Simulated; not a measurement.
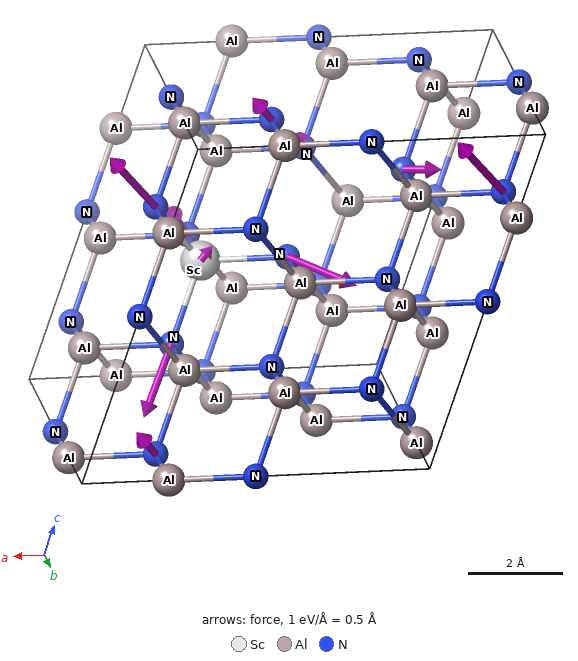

Starting geometry of a defect cell of composition ScAl14N16 with the computed forces as purple arrows. Style: ball-and-stick. Shown: the cell of the calculation (origin shifted), from a free direction.

Case: Sc on a Al site beside a Al vacancy, charge +0, atoms relaxed.

These are results of DFT PBE, scalar-relativistic, plane waves, PAW, not measurements. Settings: plane-wave cutoff 420 eV; k-point mesh 2 × 2 × 2; occupations gaussian; smearing width 0.02 eV; mesh shifted by (0.5, 0.5, 0.5); collinear spin; atoms relaxed in a fixed cell; force threshold 0.02 eV/Å; at most 60 steps.

> Is this structure relaxed? If not, where do the atoms go?

It isn't relaxed: the largest force vector, on N atoms, is 3.60 eV/Å. The final displacements follow the starting forces only in part (cosine between the two patterns 0.75). The largest moves, 0.26 Å, are those of N atoms. By element the largest moves are N 0.26 Å, Al 0.08 Å, Sc 0.08 Å. The cell doesn't change. Near-neighbour distances that change, for instance: N–Sc 1.907 → 2.066 Å, N–Sc 1.907 → 2.044 Å, N–Sc 1.907 → 2.024 Å, Al–N 1.907 → 1.843 Å. Bond angles that change, for instance: Al–N–Al 109.5° → 121.7°, Al–N–Al 109.5° → 118.7°, N–Al–N 109.5° → 100.5°. After 4 geometry steps the energy has fallen by 1.636 eV per cell of the calculation. Largest force component: 2.9 eV/Å at the start, 0.0061 eV/Å at the end.

Limits of the set-up: the k-point mesh may be coarse for a cell with partly filled bands; the periodic images lie only 7.6 Å apart, so the values are limited by the cell's size.

A run of the PBE relaxation behind this (31 atoms in its input) took 1.7 min of wall time on 4 threads of Arm Neoverse N1, with a peak memory of 1 GiB. Command: `dft run input.yaml --threads 4 --pin off --max-ram 8192MiB --backend cpu --events-out ev --progress --plain --runs-dir out`. The host was shared, so the time is rough. The program was a development build.
